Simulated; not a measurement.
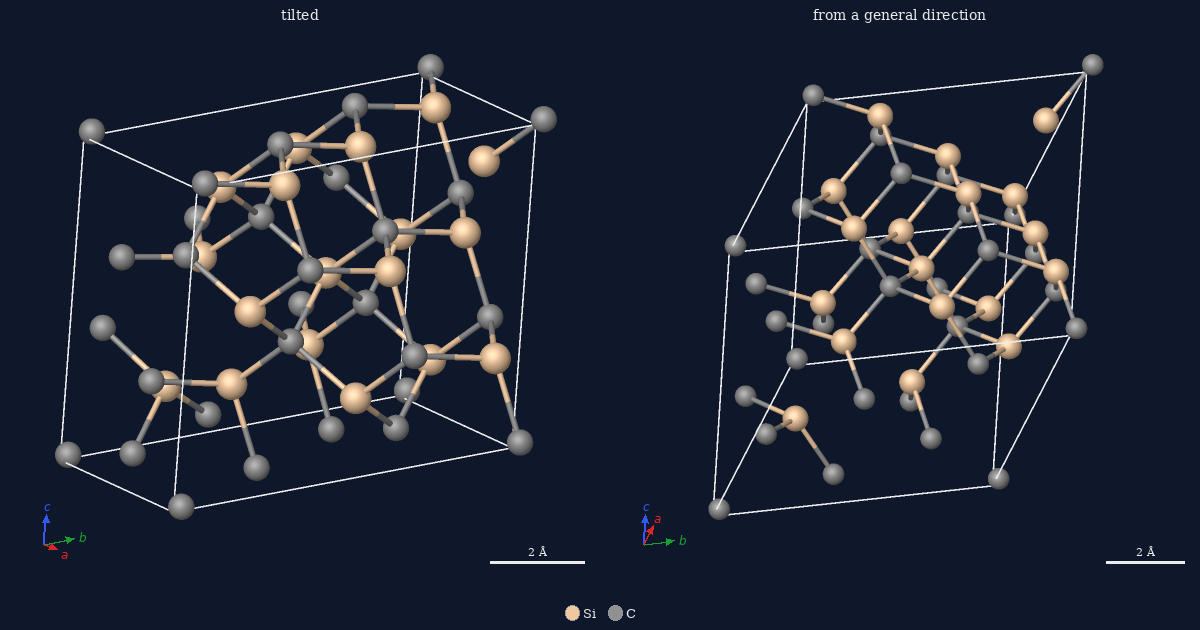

Crystal structure, ball-and-stick style, seen slightly off an axis and from a general direction. The edges of the supercell are marked. The host is SiC, in a cell of 36 sites, and the cell carries a charge of +1.

Identify the point defect.

A carbon vacancy. Around the empty site lie four Si at about 1.9 to 2.0 Å.

Results below were computed with an electronic-structure code, DFT PBE, scalar-relativistic, plane waves, PAW; the settings were plane waves up to 420 eV, the zone sampled with 2×2×2 points, Gaussian smearing of 0.01 eV, collinear spins.

Does the calculation give a net moment?

Yes, a net moment of 1.0 μB per cell in this solution.

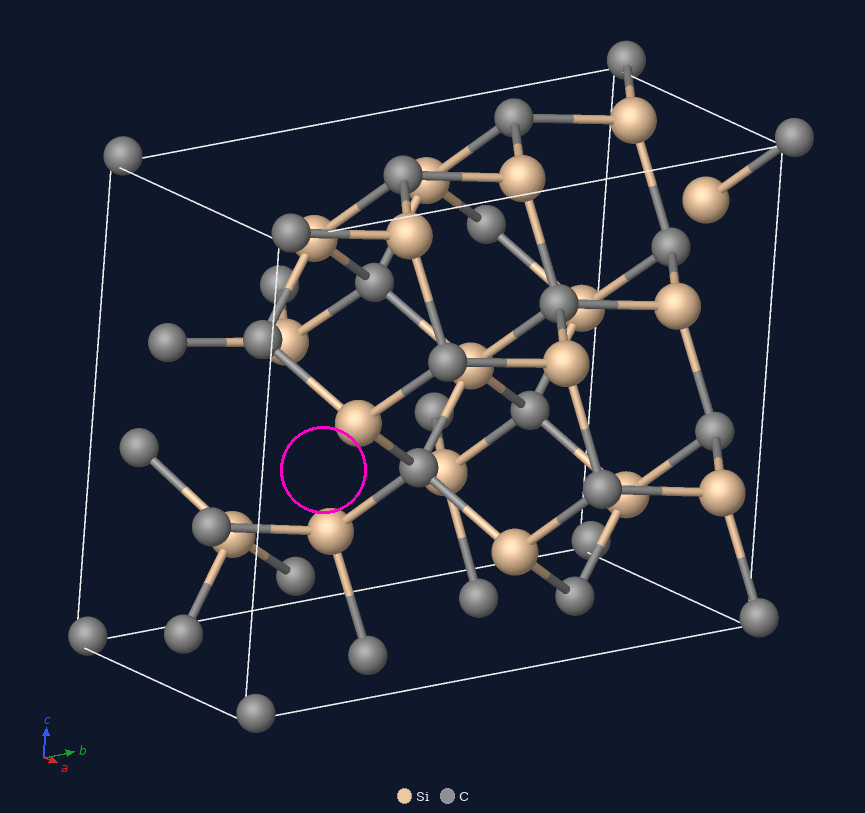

The same cell with a ring at the defect's site.

The atoms were relaxed in the host's cell with DFT PBE, scalar-relativistic, plane waves, PAW.

The PBE relaxation behind this (35 atoms in its input) took 39 s of wall time on 4 threads of Arm Neoverse V1, with a peak memory of 1.1 GiB. The machine was shared, so the time is rough. The program was a development build.
